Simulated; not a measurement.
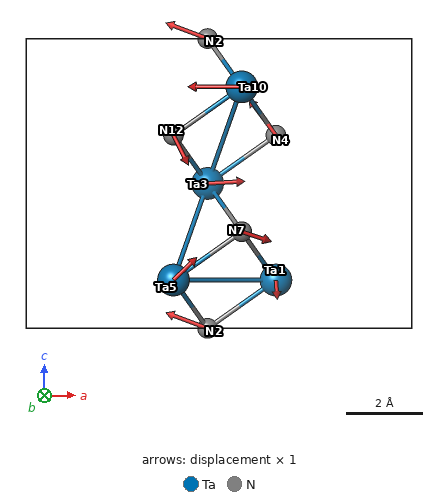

A relaxation of a wire of composition TaN. The starting structure is drawn; red arrows show the displacements (the part carried along by the change of the cell is left out), at their true length.

A ball-and-stick model of the cell of the calculation, with the vacuum cut short, seen along the b axis.

Case: wire along [1 1 1], 12 atoms a period.

These are results of DFT PBE, scalar-relativistic, plane waves, PAW, not measurements. (plane-wave cutoff 420 eV; k-point mesh 1 × 1 × 7; occupations gaussian; smearing width 0.05 eV; no spin polarisation; cell relaxed at fixed a, b, alpha, beta, gamma; force threshold 0.02 eV/Å; at most 45 steps)

### What happened in the run?

The energy falls by 12.748 eV per cell of the calculation in 26 accepted moves (32 points after the start). The largest force component goes from 5.4 to 0.0086 eV/Å. The line search rejected the trial steps at points 9, 11, 24, 26 of the run, counted from 0. The SCF was repeated twice at an unchanged geometry on a basis and grid sized afresh for the cell, which shifted the energy by 17.6 meV per cell of the calculation at most. The largest moves relative to the centre of the atoms, 1.47 Å, are those of Ta atoms. Largest moves by element: Ta 1.47 Å, N 1.22 Å. Along the periodic axis the drawn cell goes c 7.651 → 6.843 Å (−10.6 %). Some distances before and after: N–Ta 3.825 → 2.020 Å, N–Ta 3.825 → 2.053 Å, N–Ta 2.209 → 2.970 Å, Ta–Ta 3.123 → 2.573 Å. New near contacts form, among them: N–Ta (3.83 → 2.02 Å), N–Ta (3.83 → 2.05 Å). Near contacts open, among them: N–Ta (2.21 → 2.97 Å). Bond angles that change, for instance: Ta–N–Ta 180.0° → 139.9°, N–Ta–N 90.0° → 115.5°, Ta–N–Ta 90.0° → 75.4°. Cost: 4 min on 4 threads of Intel(R) Xeon(R) 6975P-C (Granite Rapids), on a shared host, peak memory 1.8 GiB.
